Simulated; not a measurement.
Band-structure calculation, with input and output: Ge

System: Ge (P6₃/mmc, 4 atoms in the cell).
Method: DFT, PBEsol, all-electron LAPW, scalar-relativistic, no spin polarisation.

The structure derives from a Materials Project entry. It belongs to a series of runs on one base structure; here: equal xx and yy strain of +3 %. Figures and captions count atoms from 1; the log counts them from 0 in places.

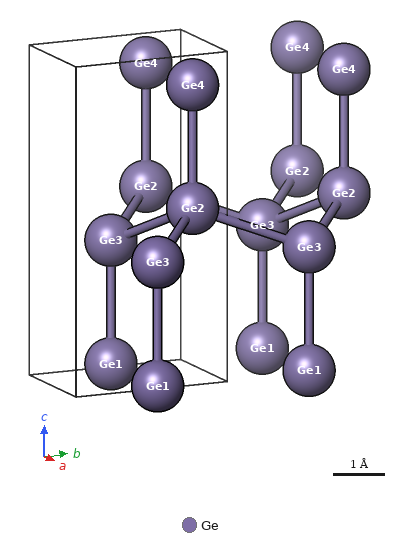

*The input geometry (ball-and-stick view of the cell of the calculation, repeated 2 × 2 × 1, seen slightly off an axis; atoms are numbered from 1 in the order of the input).*

Near neighbours in the crystal (not all of them lie inside the picture): Ge has 4 Ge at 2.47 to 2.52 Å.

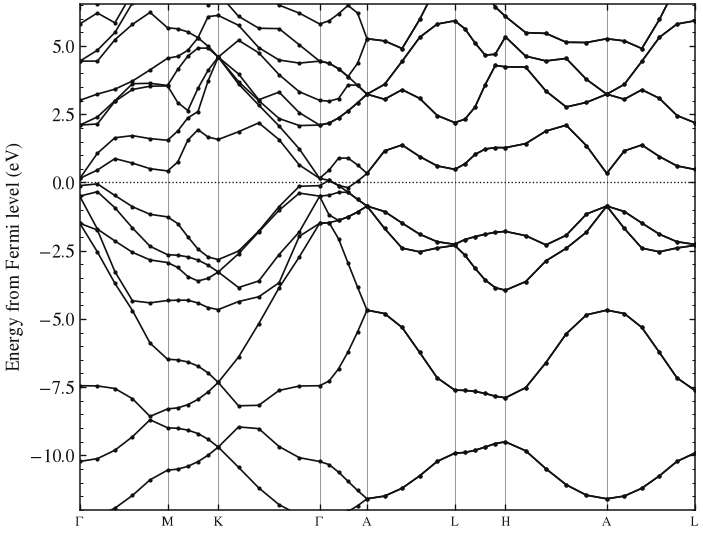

*Band structure along Γ–M–K–Γ–A–L–H–A–L, with energies from the Fermi level.*

Bands cross the Fermi level: a metal at this level of theory.

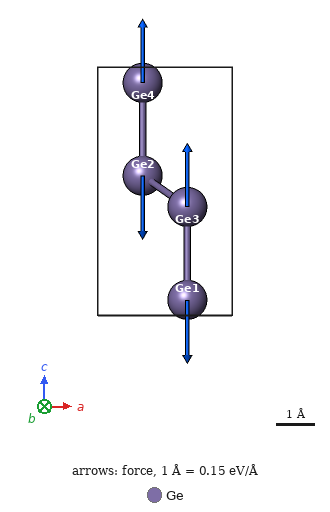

*Forces on the atoms as blue arrows (ball-and-stick view of the cell of the calculation, along the b axis; atoms are numbered from 1 in the order of the input).*

The largest act on all 4 Ge atoms (0.26 eV/Å). The geometry is not a stationary point of this energy.

The input and output of the run follow.

**The input**
```yaml
crystal:
  lattice:
    - [4.1175134184, 0.0, 0.0]
    - [-2.0587567092, 3.5658712208, 0.0]
    - [0.0, 0.0, 6.59937795]
  atoms:
    - { symbol: Ge, position: [0.6666666667, 0.3333333333, 0.06290125] }
    - { symbol: Ge, position: [0.3333333333, 0.6666666667, 0.56290125] }
    - { symbol: Ge, position: [0.6666666667, 0.3333333333, 0.43709875] }
    - { symbol: Ge, position: [0.3333333333, 0.6666666667, 0.93709875] }
kpoints:
  mp_grid: { grid: [11, 11, 6] }
  band_path:
    path:
      - [0.0, 0.0, 0.0]
      - [0.5, 0.0, 0.0]
      - [0.3333333333, 0.3333333333, 0.0]
      - [0.0, 0.0, 0.0]
      - [0.0, 0.0, 0.5]
      - [0.5, 0.0, 0.5]
      - [0.3333333333, 0.3333333333, 0.5]
      - [0.0, 0.0, 0.5]
      - [0.5, 0.0, 0.5]
    npoints: 5
scf:
  occupations: { method: fermi_dirac, width: 0.05 }
hamiltonian:
  xc: pbesol
  pseudopotentials: { kind: all_electron, lapw: { basis_error: 0.001 } }
output:
  forces: true
  stress: true
  eigenvalues: true
```

Launch command:
```bash
dft run input.yaml --threads 1 --pin off --max-ram 6144MiB --backend cpu --events-out ev --progress --plain --runs-dir out
```

**Output**
```
LAPW: plane waves up to 9.024 Å⁻¹, error target 1.0e-3 eV per atom; small_component_spin mean_spin; Ge in spheres of 1.235 Å, 22 of its electrons in bands, Dirac shells [] (how accurate: hamiltonian.pseudopotentials.lapw.basis_error, Limitations)
Engine: dft, aarch64-unknown-linux-gnu
Pseudopotentials: kind: all_electron
Pseudopotential: Ge, LAPW, valence charge 22, lapw/all_electron/scalar/gaussian/Ge, Koelling and Harmon's equation, gaussian nucleus
Functional definition: PBEsol
  exchange = pbesol_x
  correlation = pbesol_c
Crystal: 4 atoms, lattice volume = 96.896 Å³
Basis set: ecut = 310.2461954149539 eV, 1177 PW (Γ), exchange–correlation at level 2
Bands: 53, of which v1, the nominal top of the filled ones, is band 44 counted from 1 (43 counted from 0)
Symmetry: 24 space group operations
Space group: P63/mmc (ITA 194), of the structure as read, at distance tolerance 4.6e-5 Å
k-points: 64 of 726
Non-local potential: Ge, projectors of the file, none
Initial density: superposition of atomic densities (chi_scale 0.1, normalization cell)
Initial wavefunctions: plane waves of lowest kinetic energy (no species holds an atomic orbital)
Functional: x = pbesol(κ = 0.804, μ = 0.12345679012345678), c = pbesol(β = 0.046)
iter 1 solved again at ethr=8.24e-4 eV; its pass at ethr=1.00e-1 eV (dr2=7.25e-1 eV) is discarded
SCF iter   1: F=—  HF=-228299.401911 eV  |F-HF|=—  |Δ(HF+E_count)|=         —  Δρ=2.63e-2  dr2=7.30e-1  ethr=8.24e-4  ⟨swp⟩=2.3  Hψ=20776  notcnv=0
preconditioner: auto → Resta (q_TF=auto, 2.685 Å⁻¹)  ε∞=2.4  [insulator: Δε(μ)=0.158 eV  Ē_g=23.482 eV  σ=0.050 eV  W_gap=0.57  n_scr=34 (ndim 8)  ℏωp=28.2 eV  f_vac=0.107  D(μ)=0.16/eV (n_scr^D=0)  ε∞_Penn≈2.4]
SCF iter   2: F=—  HF=-228299.271615 eV  |F-HF|=—  |Δ(HF+E_count)|=   1.30e-1  Δρ=1.55e-2  dr2=2.90e-1  ethr=8.24e-4  ⟨swp⟩=2.0  Hψ=9686  notcnv=0  defer=1
iter 3 solved again at ethr=6.95e-6 eV; its pass at ethr=3.30e-4 eV (dr2=6.12e-3 eV) is discarded
SCF iter   3: F=—  HF=-228299.244811 eV  |F-HF|=—  |Δ(HF+E_count)|=   2.68e-2  Δρ=2.07e-3  dr2=6.08e-3  ethr=6.95e-6  ⟨swp⟩=2.0  Hψ=16973  notcnv=0
SCF iter   4: F=—  HF=-228299.201010 eV  |F-HF|=—  |Δ(HF+E_count)|=   4.38e-2  Δρ=1.12e-3  dr2=1.64e-3  ethr=6.91e-6  ⟨swp⟩=2.0  Hψ=9484  notcnv=0
SCF iter   5: F=—  HF=-228299.202142 eV  |F-HF|=—  |Δ(HF+E_count)|=         —  Δρ=2.10e-4  dr2=7.37e-5  ethr=1.86e-6  ⟨swp⟩=3.0  Hψ=9903  notcnv=0
the basis was enlarged: its passes take 278.6 KiB over the memory plan, 1 of 1 planned eigensolver slots
SCF iter   6: F=—  HF=-228299.202264 eV  |F-HF|=—  |Δ(HF+E_count)|=   1.22e-4  Δρ=6.10e-5  dr2=4.79e-6  ethr=8.37e-8  ⟨swp⟩=3.0  Hψ=9999  notcnv=0
SCF iter   7: F=—  HF=-228299.202277 eV  |F-HF|=—  |Δ(HF+E_count)|=   1.23e-5  Δρ=8.72e-6  dr2=1.17e-7  ethr=5.44e-9  ⟨swp⟩=3.0  Hψ=10006  notcnv=0
SCF iter   8: F=-228299.202277 eV  HF=-228299.202277 eV  |F-HF|=1.98e-8  |Δ(HF+E_count)|=   1.78e-7  Δρ=3.28e-6  dr2=1.11e-8  ethr=1.33e-10  ⟨swp⟩=3.0  Hψ=10006  notcnv=0
SCF 1 converged in 8 iterations: F = -228299.202277 eV  dr2 = 1.11e-8
NSCF: frozen V_eff on 41 k-points
SCF converged after 8 iterations
Free energy (F): -228299.202277 eV
Harris-Foulkes:  -228299.202277 eV  (|F-HF|=1.98e-8)
Internal energy: -228299.200929 eV  (E = F + TS)
E sigma→0 (E₀):  -228299.201603 eV
Entropy (-TS):   -0.001347 eV (-0.337 meV/atom)
Fermi energy:    8.914607 eV
--- Per-component energies (eV) ---
  E_band       = -4251.496439
  E_kinetic    = 233056.417430
  E_xc         = -8510.320486
  E_electrostatic = -452845.297873  (all electrons and nuclei)
  E_smearing   = -0.001347  (= −TS)
  E_closure    = 0.000000  (closes the sum)
  E_atoms      = -228279.676078  (free atoms, spherical and without spin; not in F)
  Σ components = -228299.202277   (vs F -228299.202277, Δ=0.00e0)
  Basis errors (estimates in eV, not in F): energy 4.3e-4 per atom: plane waves 3.9e-4 (2.3e-4 summed), levels above the bands 1.0e-62, relativity 1.5e-8, radial functions 3.3e-5, core shells 6.9e-11; eigenvalues (radial functions only) 3.6e-7; not estimated: angular momenta, meshes, grids; target (lapw.basis_error) 1.0e-3; muffin-tin radii Ge 1.235 Å
--- Forces (eV/Å), atoms counted from 1 ---
  atom   1  Ge    -0.00000000    -0.00000000    -0.25636906
  atom   2  Ge     0.00000000     0.00000000    -0.25636906
  atom   3  Ge    -0.00000000    -0.00000000     0.25636906
  atom   4  Ge    -0.00000000     0.00000000     0.25636906
  max |Σ_I F_I| component: 8.10e-18 eV/Å
--- Stress (GPa, compression-positive) ---
       -4.855653       0.000000       0.000000
        0.000000      -4.855653      -0.000000
        0.000000      -0.000000      -0.528203
  P = ⅓ Tr σ = -3.4132 GPa (-34.132 kbar)
--- Band table (eV; the first three rows and the last of 64) ---
  k-point 0: bands = ["-154.4543", "-154.4538", "-154.4532", "-154.4527", "-101.7665", "-101.7665", "-101.7660", "-101.7660", "-101.7628", "-101.7621", "-101.7601", "-101.7601", "-101.7596", "-101.7596", "-101.7559", "-101.7552", "-15.8588", "-15.8588", "-15.8496", "-15.8325", "-15.8214", "-15.8214", "-15.8094", "-15.8094", "-15.7572", "-15.7572", "-15.6686", "-15.6686", "-15.6390", "-15.6390", "-15.6338", "-15.6161", "-15.6161", "-15.6134", "-15.5922", "-15.5922", "-3.4160", "-1.3125", "1.4647", "7.4169", "7.4169", "8.4061", "8.4148", "8.7988", "9.0652", "9.0652", "11.0195", "11.0195", "11.9269", "13.3638", "13.3638", "14.7264", "16.0295"]
  k-point 1: bands = ["-154.4543", "-154.4539", "-154.4531", "-154.4527", "-101.7664", "-101.7664", "-101.7660", "-101.7660", "-101.7628", "-101.7621", "-101.7601", "-101.7601", "-101.7597", "-101.7597", "-101.7559", "-101.7553", "-15.8570", "-15.8570", "-15.8482", "-15.8333", "-15.8268", "-15.8268", "-15.8037", "-15.8037", "-15.7609", "-15.7609", "-15.6657", "-15.6657", "-15.6403", "-15.6403", "-15.6327", "-15.6151", "-15.6146", "-15.6146", "-15.5937", "-15.5937", "-3.3320", "-1.5992", "1.9114", "7.1455", "7.4915", "7.4915", "8.5116", "8.8759", "8.8759", "9.7075", "11.2069", "11.2069", "11.9208", "13.1633", "13.1633", "15.0054", "16.2889"]
  k-point 2: bands = ["-154.4542", "-154.4540", "-154.4530", "-154.4528", "-101.7664", "-101.7664", "-101.7661", "-101.7661", "-101.7626", "-101.7623", "-101.7600", "-101.7600", "-101.7598", "-101.7598", "-101.7557", "-101.7554", "-15.8520", "-15.8520", "-15.8445", "-15.8358", "-15.8357", "-15.8357", "-15.7935", "-15.7935", "-15.7702", "-15.7702", "-15.6588", "-15.6588", "-15.6444", "-15.6444", "-15.6296", "-15.6193", "-15.6101", "-15.6101", "-15.5980", "-15.5980", "-3.0829", "-2.1532", "2.9391", "5.6646", "7.7093", "7.7093", "8.4713", "8.4713", "8.7975", "9.7410", "11.6326", "11.6326", "12.6951", "12.6951", "12.7320", "15.5116", "15.7433"]
  k-point 63: bands = ["-154.4538", "-154.4538", "-154.4532", "-154.4532", "-101.7668", "-101.7668", "-101.7646", "-101.7646", "-101.7636", "-101.7636", "-101.7608", "-101.7608", "-101.7593", "-101.7593", "-101.7552", "-101.7552", "-15.8711", "-15.8711", "-15.8672", "-15.8672", "-15.7985", "-15.7985", "-15.7525", "-15.7525", "-15.7349", "-15.7349", "-15.7056", "-15.7056", "-15.6741", "-15.6741", "-15.6530", "-15.6530", "-15.5828", "-15.5828", "-15.5783", "-15.5783", "-0.6464", "-0.6464", "1.0718", "1.0718", "5.0419", "5.0419", "7.0943", "7.0943", "10.1946", "10.1946", "13.2026", "13.2026", "13.6964", "13.6964", "15.2968", "15.2968", "16.4050"]
```

**Summary**

```json
{"quantity": "outcome", "value": "converged"}
{"quantity": "space group (tolerance 0.01 Å)", "value": "P6₃/mmc (194)"}
{"quantity": "electrons in bands", "value": "88"}
{"quantity": "free energy", "value": "−228299.2023 eV"}
{"quantity": "Fermi energy", "value": "8.915 eV"}
{"quantity": "pressure", "value": "−3.41 GPa"}
{"quantity": "electronic character", "value": "metal"}
{"quantity": "largest force (length of the vector)", "value": "0.256 eV/Å"}
{"quantity": "hardware", "value": "1 thread of Arm Neoverse V2, 24 GiB of memory available, shared host"}
{"quantity": "wall time", "value": "1.9 min"}
{"quantity": "peak memory", "value": "0.67 GiB"}
```
